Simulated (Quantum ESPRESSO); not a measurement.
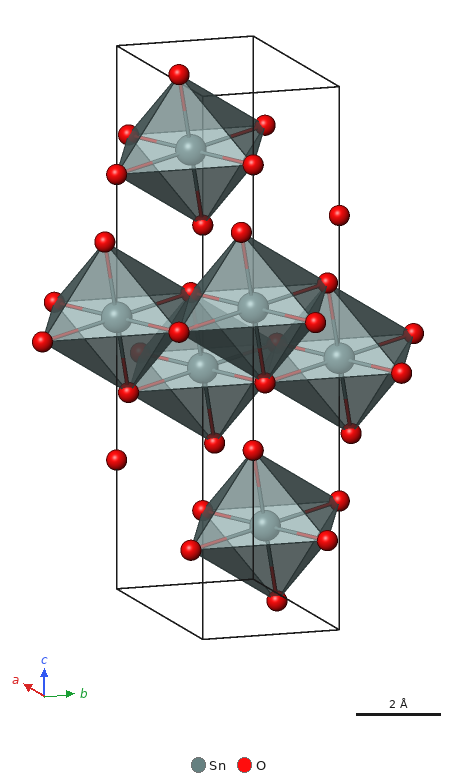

*The structure (polyhedral view of the cell 3 times as large as that of the calculation, set on its symmetry axes, seen at an oblique angle; polyhedra are completed across the faces of the cell).*

SnO$_{2}$: single-point calculation

The run: single-point calculation of SnO$_{2}$ (R-3m, 3 atoms in the cell). Method and program: Kohn-Sham DFT of a periodic cell, PBEsol, GBRV 1.5 PBEsol, no spin polarisation (Quantum ESPRESSO 7.5).

The structure derives from a Materials Project entry. The volume is scaled by 1.06.

The input
```
&CONTROL
  calculation = 'scf'
  prefix = 'pwscf'
  outdir = './tmp'
  pseudo_dir = './pseudo'
  tprnfor = .true.
  tstress = .true.
  disk_io = 'nowf'
/
&SYSTEM
  ibrav = 0
  nat = 3
  ntyp = 2
  ecutwfc = 68
  ecutrho = 544
  nbnd = 20
  occupations = 'smearing'
  smearing = 'fd'
  degauss = 0.00367493
/
&ELECTRONS
  conv_thr = 6d-10
  electron_maxstep = 120
  mixing_beta = 0.5
/
ATOMIC_SPECIES
Sn   118.7100 sn_pbesol_v1.4.uspp.F.UPF
O     15.9990 o_pbesol_v1.2.uspp.F.UPF
CELL_PARAMETERS angstrom
   1.6488088345    0.9519402245    4.8947457539
  -1.6488088345    0.9519402245    4.8947457539
   0.0000000000   -1.9038804490    4.8947457539
ATOMIC_POSITIONS crystal
Sn     0.5000000000    0.5000000000    0.5000000000
O      0.7628300000    0.7628300000    0.7628300000
O      0.2371700000    0.2371700000    0.2371700000
K_POINTS automatic
10 10 10 0 0 0
```

Command:
```bash
OMP_NUM_THREADS=1 mpirun -n 2 pw.x -nk 2 -in pw.in > pw.out
```

The program's output
```
This program is part of the open-source Quantum ESPRESSO suite
     for quantum simulation of materials; please cite
         "P. Giannozzi et al., J. Phys.:Condens. Matter 21 395502 (2009);
         "P. Giannozzi et al., J. Phys.:Condens. Matter 29 465901 (2017);
         "P. Giannozzi et al., J. Chem. Phys. 152 154105 (2020);
          URL
     in publications or presentations arising from this work. More details at

     Message from routine setup:
     using ibrav=0 with symmetry is DISCOURAGED, use correct ibrav instead

     K-points division:     npool     =       2
     Subspace diagonalization in iterative solution of the eigenvalue problem:
     a serial algorithm will be used

     G-vector sticks info
     --------------------
     sticks:   dense  smooth     PW     G-vecs:    dense   smooth      PW
     Sum        2539    1269    403                66567    23563    4239

     Using Slab Decomposition

     bravais-lattice index     =            0
     lattice parameter (alat)  =       9.9248  a.u.
     unit-cell volume          =     311.0699 (a.u.)^3
     number of atoms/cell      =            3
     number of atomic types    =            2
     number of electrons       =        26.00
     number of Kohn-Sham states=           20
     kinetic-energy cutoff     =      68.0000  Ry
     charge density cutoff     =     544.0000  Ry
     scf convergence threshold =      6.0E-10
     mixing beta               =       0.5000
     number of iterations used =            8  plain     mixing
     Exchange-correlation= SLA  PW   PSX  PSC
                           (   1   4  10   8   0   0   0)

     celldm(1)=   9.924804  celldm(2)=   0.000000  celldm(3)=   0.000000
     celldm(4)=   0.000000  celldm(5)=   0.000000  celldm(6)=   0.000000

     crystal axes: (cart. coord. in units of alat)
               a(1) = (   0.313940   0.181254   0.931981 )
               a(2) = (  -0.313940   0.181254   0.931981 )
               a(3) = (   0.000000  -0.362507   0.931981 )

     reciprocal axes: (cart. coord. in units 2 pi/alat)
               b(1) = (  1.592659  0.919522  0.357661 )
               b(2) = ( -1.592659  0.919522  0.357661 )
               b(3) = (  0.000000 -1.839044  0.357661 )

     PseudoPot. # 1 for Sn read from file:
     sn_pbesol_v1.4.uspp.F.UPF
     Pseudo is Ultrasoft + core correction, Zval = 14.0
     Generated by new atomic code, or converted to UPF format
     Using radial grid of  891 points,  6 beta functions with:
                l(1) =   0
                l(2) =   0
                l(3) =   1
                l(4) =   1
                l(5) =   2
                l(6) =   2
     Q(r) pseudized with  8 coefficients,  rinner =    1.350   1.350   1.350
                                                       1.350   1.350

     PseudoPot. # 2 for O  read from file:
     o_pbesol_v1.2.uspp.F.UPF
     Pseudo is Ultrasoft + core correction, Zval =  6.0
     Generated by new atomic code, or converted to UPF format
     Using radial grid of  737 points,  5 beta functions with:
                l(1) =   0
                l(2) =   0
                l(3) =   1
                l(4) =   1
                l(5) =   2
     Q(r) pseudized with  8 coefficients,  rinner =    0.900   0.900   0.900
                                                       0.900   0.900

     atomic species   valence    mass     pseudopotential
     Sn               14.00   118.71000     Sn( 1.00)
     O                 6.00    15.99900     O ( 1.00)

     12 Sym. Ops., with inversion, found

   Cartesian axes

     site n.     atom                  positions (alat units)
         1        Sn     tau(   1) = (   0.0000000   0.0000000   1.3979715  )
         2        O      tau(   2) = (  -0.0000000   0.0000000   2.1328292  )
         3        O      tau(   3) = (   0.0000000   0.0000000   0.6631138  )

     number of k points=   116  Fermi-Dirac smearing, width (Ry)=  0.0037

     Number of k-points >= 100: set verbosity='high' to print them.

     Dense  grid:    66567 G-vectors     FFT dimensions: (  75,  75,  75)

     Smooth grid:    23563 G-vectors     FFT dimensions: (  54,  54,  54)

     Check: negative core charge=   -0.000002

     Initial potential from superposition of free atoms

     starting charge      25.0000, renormalised to      26.0000
     Starting wfcs are   17 randomized atomic wfcs +    3 random wfcs

     Self-consistent Calculation

     iteration #  1     ecut=    68.00 Ry     beta= 0.50
     Davidson diagonalization with overlap
     ethr =  1.00E-02,  avg # of iterations =  6.7

     total energy              =    -223.16685768 Ry
     estimated scf accuracy    <       0.79901518 Ry

     iteration #  2     ecut=    68.00 Ry     beta= 0.50
     Davidson diagonalization with overlap
     ethr =  3.07E-03,  avg # of iterations =  2.0

     total energy              =    -223.37243185 Ry
     estimated scf accuracy    <       0.22073286 Ry

     iteration #  3     ecut=    68.00 Ry     beta= 0.50
     Davidson diagonalization with overlap
     ethr =  8.49E-04,  avg # of iterations =  2.0

     total energy              =    -223.41339854 Ry
     estimated scf accuracy    <       0.00894815 Ry

     iteration #  4     ecut=    68.00 Ry     beta= 0.50
     Davidson diagonalization with overlap
     ethr =  3.44E-05,  avg # of iterations =  4.1

     total energy              =    -223.41428346 Ry
     estimated scf accuracy    <       0.00080327 Ry

     iteration #  5     ecut=    68.00 Ry     beta= 0.50
     Davidson diagonalization with overlap
     ethr =  3.09E-06,  avg # of iterations =  3.7

     total energy              =    -223.41440332 Ry
     estimated scf accuracy    <       0.00001968 Ry

     iteration #  6     ecut=    68.00 Ry     beta= 0.50
     Davidson diagonalization with overlap
     ethr =  7.57E-08,  avg # of iterations =  3.1

     total energy              =    -223.41441300 Ry
     estimated scf accuracy    <       0.00000191 Ry

     iteration #  7     ecut=    68.00 Ry     beta= 0.50
     Davidson diagonalization with overlap
     ethr =  7.36E-09,  avg # of iterations =  2.4

     total energy              =    -223.41441383 Ry
     estimated scf accuracy    <       0.00000029 Ry

     iteration #  8     ecut=    68.00 Ry     beta= 0.50
     Davidson diagonalization with overlap
     ethr =  1.13E-09,  avg # of iterations =  2.2

     total energy              =    -223.41441393 Ry
     estimated scf accuracy    <          1.8E-09 Ry

     iteration #  9     ecut=    68.00 Ry     beta= 0.50
     Davidson diagonalization with overlap
     ethr =  6.77E-12,  avg # of iterations =  6.0

     total energy              =    -223.41441394 Ry
     estimated scf accuracy    <          1.6E-09 Ry

     iteration # 10     ecut=    68.00 Ry     beta= 0.50
     Davidson diagonalization with overlap
     ethr =  6.31E-12,  avg # of iterations =  2.0

     End of self-consistent calculation

     Number of k-points >= 100: set verbosity='high' to print the bands.

     the Fermi energy is     6.1839 ev

!    total energy              =    -223.41441394 Ry
     estimated scf accuracy    <          4.1E-11 Ry
     smearing contrib. (-TS)   =      -0.00000000 Ry
     internal energy E=F+TS    =    -223.41441394 Ry

     The total energy is F=E-TS. E is the sum of the following terms:
     one-electron contribution =    -110.22986364 Ry
     hartree contribution      =      71.82596479 Ry
     xc contribution           =     -56.95189687 Ry
     ewald contribution        =    -128.05861822 Ry

     convergence has been achieved in  10 iterations

     Forces acting on atoms (cartesian axes, Ry/au):

     atom    1 type  1   force =     0.00000000    0.00000000    0.00000000
     atom    2 type  2   force =    -0.00000000    0.00000000    0.03530672
     atom    3 type  2   force =    -0.00000000    0.00000000   -0.03530672

     Total force =     0.049931     Total SCF correction =     0.000001

     Computing stress (Cartesian axis) and pressure

          total   stress  (Ry/bohr**3)                   (kbar)     P=     -116.85
  -0.00093349  -0.00000000  -0.00000000         -137.32       -0.00       -0.00
  -0.00000000  -0.00093349  -0.00000000           -0.00     -137.32       -0.00
  -0.00000000  -0.00000000  -0.00051595           -0.00       -0.00      -75.90

=------------------------------------------------------------------------------=
   JOB DONE.
=------------------------------------------------------------------------------=
```

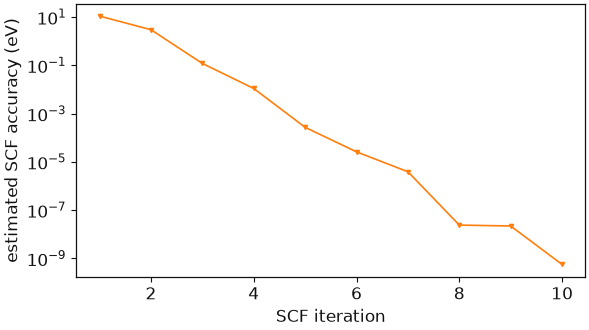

*Convergence of the self-consistent field: estimated SCF accuracy against the iteration.*

The field takes 10 iterations in all.

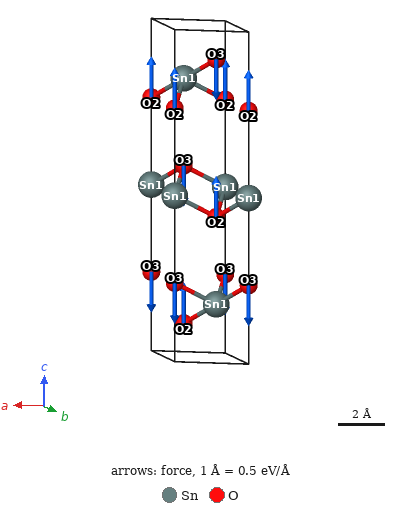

*Forces on the atoms as blue arrows (ball-and-stick view of the cell 3 times as large as that of the calculation, set on its symmetry axes, seen at an oblique angle; atoms are numbered from 1 in the order of the input).*

The largest act on O2, O3 (0.91 eV/Å). The geometry is not a stationary point of this energy.

Results in brief

- outcome: converged
- space group (tolerance 0.01 Å): R-3m (166)
- electrons treated: 26
- free energy: −3039.7080 eV
- Fermi energy: 6.184 eV
- gap on the k-point mesh: 1.52 eV
- pressure: −11.68 GPa
- largest force (length of the vector): 0.908 eV/Å
- hardware: 2 threads of Intel Xeon (Sapphire Rapids), 64 GiB of memory available, shared host
- wall time: 95 s (CPU time 3.1 min)
- peak memory: 0.5 GiB

Remarks

The cell is under a tension of 11.7 GPa at this level, so it is not at its volume of zero pressure.
